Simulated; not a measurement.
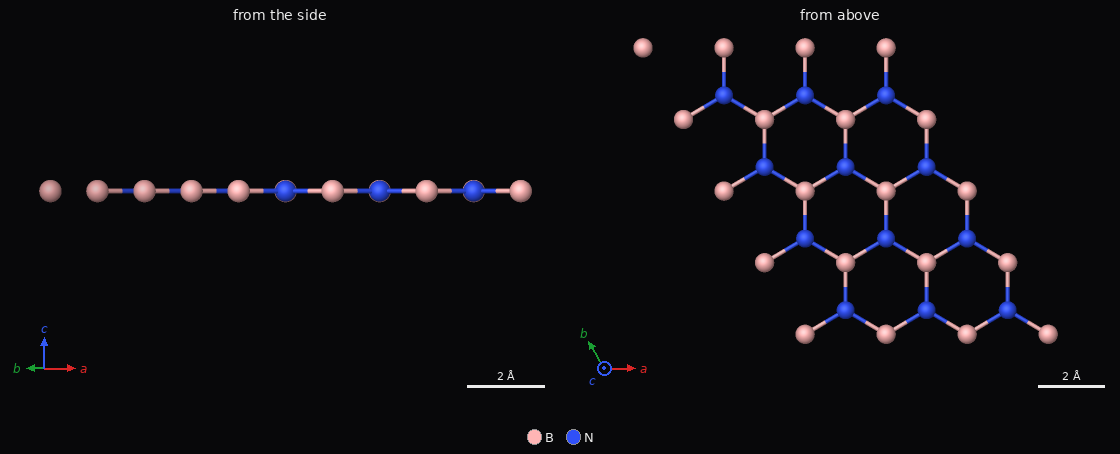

A ball-and-stick picture of a periodic sheet, seen from the side and from above. The surface normal points up in side views; the vacuum is left out. 3×4 cells are drawn in the plane, with atoms at the edges repeated.

The cell holds 1 B, 1 N.

Question: Which species face the vacuum on either side?

Answer: The top face ends in B and N, the bottom face in B and N. The two faces are alike.

Question: How far apart are the outermost atoms along the normal?

Answer: About 0.0 Å from the lowest to the highest atom.

Question: Describe the bonded network.

Answer: About every B there are three N in a trigonal planar arrangement at about 1.4 Å. N bonds to three B in a trigonal planar arrangement at about 1.4 Å. The bonds build BN layers parallel to the surface.

Provenance: a structure as deposited in the Crystallography Open Database, from which a slab or single sheet was cut. The cell was then strained or its atoms displaced on purpose. The atoms were relaxed in a fixed cell with DFT PBE+D3(BJ), scalar-relativistic, plane waves, PAW.

Cost: the PBE+D3(BJ) relaxation behind this (2 atoms in its input) took 21 s (wall time) on one thread (processor not recorded). The command was `dft run input.yaml --threads 1 --pin off --max-ram 3072MiB --backend cpu --events-out ev --progress --plain --runs-dir out`. The program was a development build.
